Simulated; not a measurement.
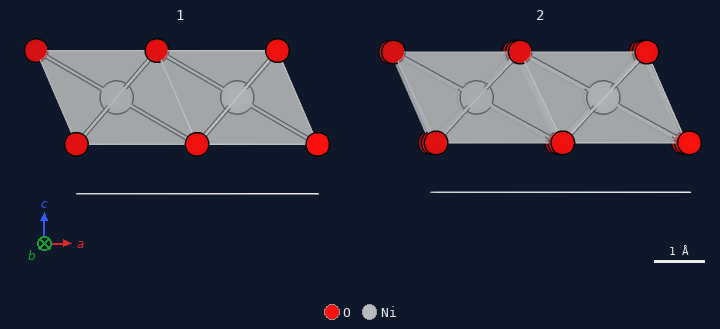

Two geometries of a slab of composition NiO2 (cut from the C2/m phase): one is the relaxed structure, the other was perturbed away from it. Style: polyhedral. Shown: the 2 × 2 repeat of the cell, outlined in the plane, without the vacuum, along the b axis.

Level of theory: DFT PBE+D3(BJ), scalar-relativistic, plane waves, PAW. Set-up: plane-wave cutoff 420 eV; k-point mesh 12 × 12 × 1; occupations gaussian; smearing width 0.02 eV; no spin polarisation.

### Which is the distorted one, and what does the distortion cost?

Structure 2 is the perturbed one. The sheet is strained in its plane (along x) by +5.0 %. The atoms are relaxed. The energy rises by 24.2 meV per atom. In the plane the drawn cell goes a 5.622 → 5.903 Å (+5.0 %), b 5.622 → 5.694 Å (+1.3 %). The largest moves relative to the cell and the layer's centre, 0.032 Å, are those of O atoms. Ni stays in place. Among the bonded contacts that change: Ni–O 1.878 → 1.875 to 1.912 Å. The space group (tolerance 0.01 Å) goes from P-3m1 (No. 164) to C2/m (No. 12).

Limits of the set-up: an element that often carries a moment was run without spin polarisation.

Wall time of the runs with 3 atoms in the input, where recorded: PBE+D3(BJ) cell relaxation, 19 s on 2 threads of Intel Xeon 6975P-C (Granite Rapids); PBE+D3(BJ) relaxation, 23 s on 2 threads of Arm Neoverse V2. The times give a sense of scale, and aren't a controlled comparison. The hosts were shared, so the times are rough. The program was a development build.
